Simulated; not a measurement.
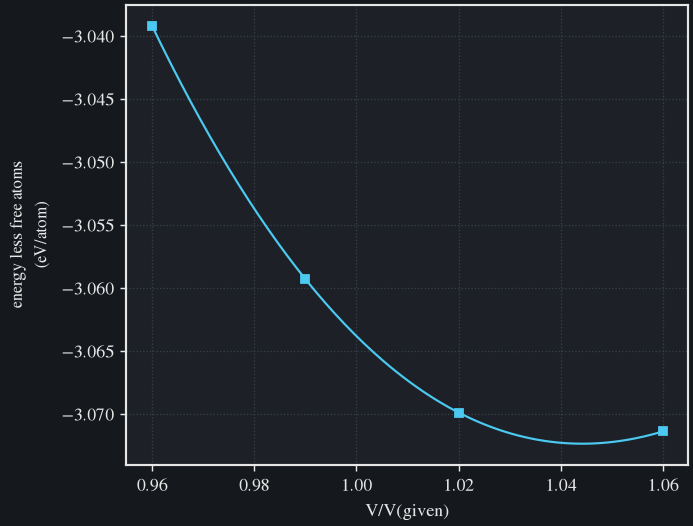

The picture above shows the energy less free atoms against V/V(given).

Calculation: periodic Kohn-Sham DFT of a crystal at fixed atoms, scaled to the stated factor times the given cell; pressure positive in compression, energy less spherical unpolarised free atoms. Level: PBE.

Q: For which of these solids was it computed?
A. Zr, Im-3m (No. 229), 22.8 Å³/atom
B. CdS, P6_3mc (No. 186), 25.0 Å³/atom
C. MoSe₂, R3m (No. 160), 20.2 Å³/atom

A: B, CdS: energy less free atoms from −3.0714 eV/atom to −3.0392 eV/atom. The others give: MoSe₂, energy less free atoms from −6.6437 eV/atom to −6.5612 eV/atom; Zr, energy less free atoms from −7.2239 eV/atom to −7.2069 eV/atom, V0 22.85 Å³/atom, B0 87.9 GPa.

For CdS, limits of the calculation: the atomic fractions, and in a volume scan the shape, are frozen while scaling, which makes layered, chain and framework solids too stiff.

For MoSe₂, limits of the calculation: the volumes run don't bracket the minimum of the energy, so any equilibrium value is extrapolated; the atomic fractions, and in a volume scan the shape, are frozen while scaling, which makes layered, chain and framework solids too stiff.

Time and hardware: 13 timed runs behind this took 10 s to 6.8 min of wall time each (median 42 s), on one thread of various AMD EPYC and Arm Neoverse processors. Launch command of the longest: `dft run input.yaml --threads 1 --pin off --max-ram 4096MiB --backend cpu --events-out ev --progress --plain --runs-dir out`. The hosts were shared, and the program was a development build.
